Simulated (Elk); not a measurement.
**A series of single points on Ba**

System: Ba (Fm-3m, 1 atom in the cell).
Method: Kohn-Sham DFT of a periodic cell, PBE, APW+lo with extra local orbitals, no spin polarisation (Elk 11.2.3 (patched build)).

The 6 runs differ only in the geometry, by an even scaling of the cell at fixed fractional positions. The structure derives from a Materials Project entry.

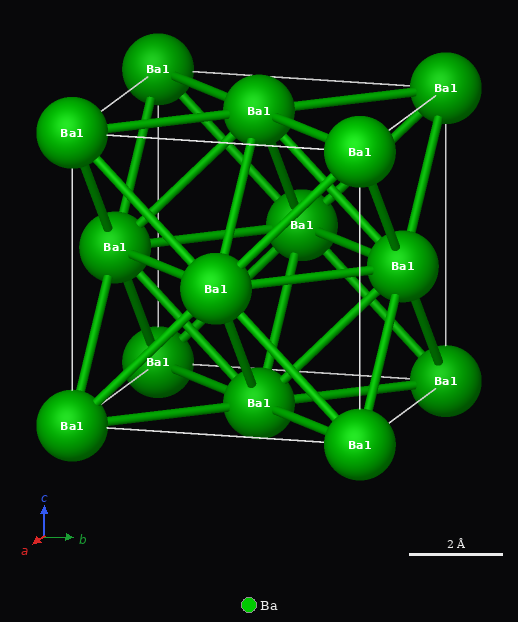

Figure 1. The structure of run 4 (ball-and-stick view of the cell 4 times as large as that of the calculation, set on its symmetry axes, seen slightly off an axis; atoms are numbered from 1 in the order of the input).

### Input of run 4
```
tasks
  0

xctype
  20

rgkmax
  8.0

gmaxvr
  16.0

lmaxapw
  10

lmaxo
  8

nrmtscf
  1.5

nxlo
  2

lorbcnd
  .true.

nempty
  8

epspot
  1e-06

epsengy
  1e-05

maxscl
  120

stype
  3

swidth
  0.001837466

tforce
  .true.

sppath
  './'

avec
  0.00000000000 6.14930865720 6.14930865720
  6.14930865720 0.00000000000 6.14930865720
  6.14930865720 6.14930865720 0.00000000000

atoms
  1
  'Ba.in'
  1
  0.0000000000 0.0000000000 0.0000000000   0.000 0.000 0.000

ngridk
  7 7 7
```

Command:
```bash
OMP_NUM_THREADS=4 elk
```

Run 3 has the same physical settings and fractional positions; its lattice vectors (Å) are:
```
   0.000000    3.210969    3.210969
   3.210969    0.000000    3.210969
   3.210969    3.210969    0.000000
```

### Results, with one run withheld

```csv
run,volume per atom (Å³),"free energy per atom, from the lowest run given (meV)"
1,63.510,0.41
2,64.861,0.00
3,66.212,?
4,68.915,6.26
5,70.266,11.04
6,71.617,16.76
```

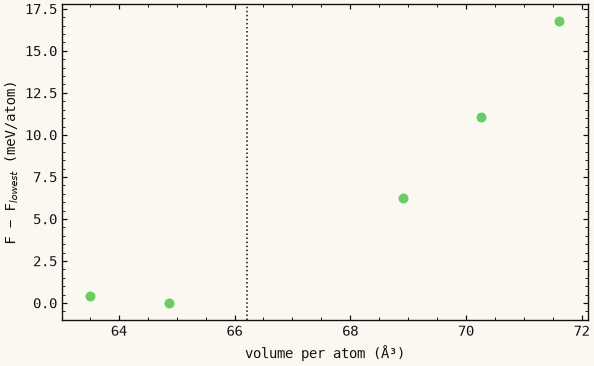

Figure 2. Free energy per atom of the runs given; the dotted line marks run 3.

Estimate the energy of run 3 from the others.

A cubic polynomial in V^(−2/3) (the Birch–Murnaghan form), fitted to the 5 runs given, misses them by at most 0.09 meV per atom. With x = V^(−2/3) − 0.06019 Å⁻², it reads F = 3.2671 − 3626.8 x + 1.0603e+06 x² − 3.5329e+07 x³ (meV per atom). At run 3 it gives 0.82 meV per atom, and the run itself gives 0.45. The fit has its minimum at 64.653 Å³ per atom, where V d²F/dV² gives 7.3 GPa: the bulk modulus at this level, since symmetry fixes the shape and the positions.

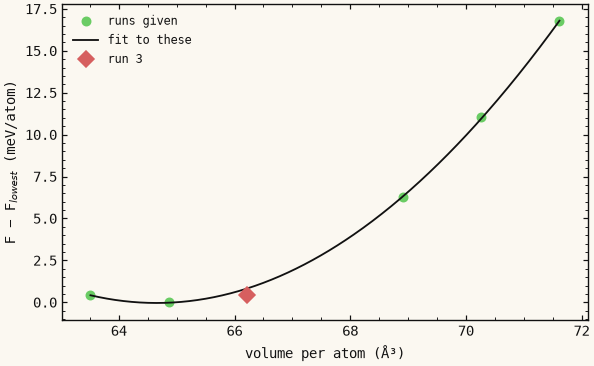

Figure 3. The fit and the withheld run.

### End of the output (run 3)
```
[...]
 Madelung                    :     -9905.9161240228
 xc potential                :     -258.96051343503
 exchange                    :     -195.26819077915
 correlation                 :     -3.0436321638057
 electron entropic           :    -0.43084228292742E-03
 total energy                :     -8139.3696972936



Charges :
 core                        :    36.00000000
 valence                     :    20.00000000
 interstitial                :    2.374685898
 muffin-tins (core leakage)
  species : 1 (Ba)
   atom 1                    :    53.62531410     (  0.4442406372E-05)
 total in muffin-tins        :    53.62531410
 total calculated charge     :    55.99999731
 total charge                :    56.00000000
 error                       :   0.2689119128E-05

┌──────────────────────────────┐
│ Self-consistent loop stopped │
└──────────────────────────────┘

Wrote STATE.OUT

Warning : forces can be off the total's slope at a low rgkmax or by a GGA

Forces :
 species :    1 (Ba)
  atom :    1
   Hellmann-Feynman          :    -0.00000000    0.00000000    0.00000000
   IBS                       :     0.00000000   -0.00000000   -0.00000000
   total force               :     0.00000000    0.00000000    0.00000000
   total magnitude           :     0.00000000
```

Warnings of the run: forces can be off the total's slope: 2 to 8 per cent in diamond at rgkmax 7 and under, 4e-4 Ha/bohr in iron by PBE: check them with a larger rgkmax.

Cost: 6 timed runs behind this (PBE equation of state) needed 6.3 to 7 s of wall time each (median 6.6 s), on 4 threads of Intel Xeon Gold 6455B (Sapphire Rapids). The hosts were shared with other jobs.
